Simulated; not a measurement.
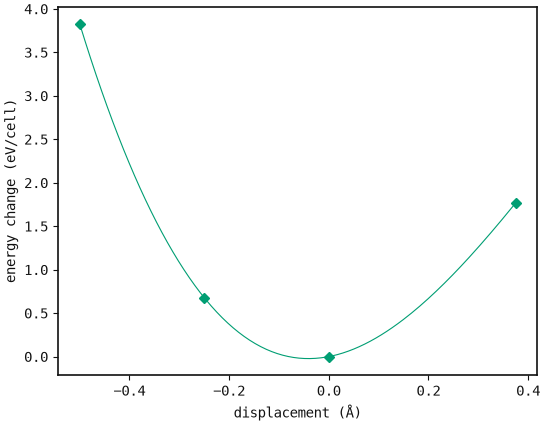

Energy change against displacement for Mn₃GeC, space group Pm-3m (No. 221).

The energy rises on both sides of the starting structure, which is therefore the lowest of these points. The energy change is 3.83 eV/cell at displacement −0.500 Å and 1.77 eV/cell at 0.375 Å; the lowest computed point is at displacement 0.000 Å (0.00 eV/cell), and no other minimum shows.

Method: all atoms of one element of a crystal moved along a line, all else fixed, by plane-wave density functional theory with PAW datasets, free energies less that of the undisturbed cell; scalar-relativistic. Level: PBE, collinear spin.

wave cutoff 420 eV; k mesh 12×12×12; occupations Gaussian; smearing width 0.15 eV; k shift (0, 0, 0) (mesh steps); start relaxed; moved element Mn; direction (0, 0, 1) (Cartesian unit vector).

Structure:
```
CELL_PARAMETERS angstrom
3.78713 0.00000 0.00000
0.00000 3.78713 0.00000
0.00000 0.00000 3.78713
ATOMIC_POSITIONS crystal
Mn 0.50000 0.00000 0.50000
Mn 0.00000 0.50000 0.50000
Mn 0.50000 0.50000 0.00000
Ge 0.00000 0.00000 0.00000
C 0.50000 0.50000 0.50000
```

Caveats: atoms far too close at some points of the scan; state may not be the lowest.

Timing: 4 of the runs behind this (PBE single point; inputs of 5 atoms) needed 27 s to 2.3 min of wall time each, on one thread of Intel Xeon Platinum 8488C (Sapphire Rapids). Launch command: `dft run input.yaml --threads 1 --pin off --max-ram 2560MiB --backend cpu --events-out ev --progress --plain --runs-dir out`. The hosts were shared with other jobs. The program was a development build.
